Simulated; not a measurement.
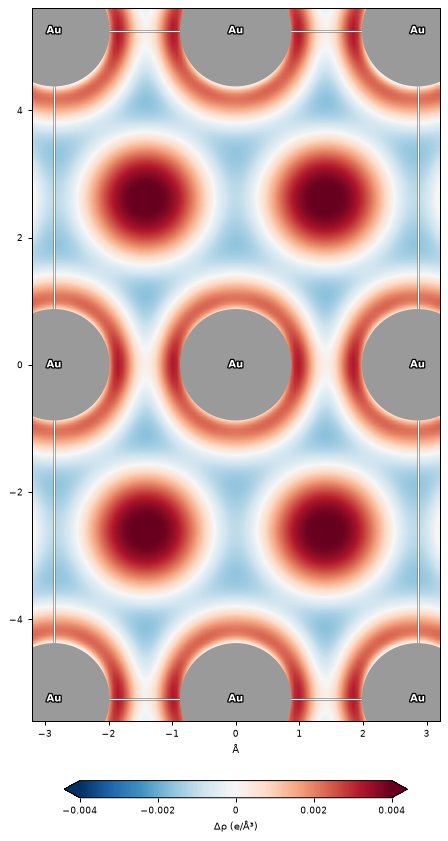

Pb₂Au: difference of two self-consistent densities at the same geometry, ρ(LDA) − ρ(PBEsol), on the (11̄0) plane of the conventional cell. Grey discs cover the cores, where the PAW densities can't be compared. Cores are masked to 0.9 Å (Pb) and 0.9 Å (Au).

Space group Ibam. Spin-orbit coupling, left out here, splits and shifts the levels of such heavy elements, by tenths of an eV up to several eV. The cell comes from a database of computed structures, not from a measurement.

Both runs: unnamed code, scalar-relativistic, plane waves and PAW, same cutoff, k-points and PAW files (made with PBE).

### How does the change of level move the electrons?

Against PBEsol, and outside the masked cores, the largest gain lies at the edge of the masked core of Pb, and the largest loss, 0.002 e/Å³, lies 1.9 Å from a gold nucleus and 2.1 Å from a lead one. Bader charges are Pb +0.29 and Au −0.58 e with PBEsol and Pb +0.29 and Au −0.57 e with LDA. Among metals such charges hang on how the charge between the atoms is shared out. At this volume the pressure is −2 GPa with PBEsol and −4 GPa with LDA.

Run times: 23 s (LDA) and 26 s (base cell), on 2 threads of INTEL(R) XEON(R) PLATINUM 8581C CPU @ 2.30GHz (Emerald Rapids), with other jobs on the host.
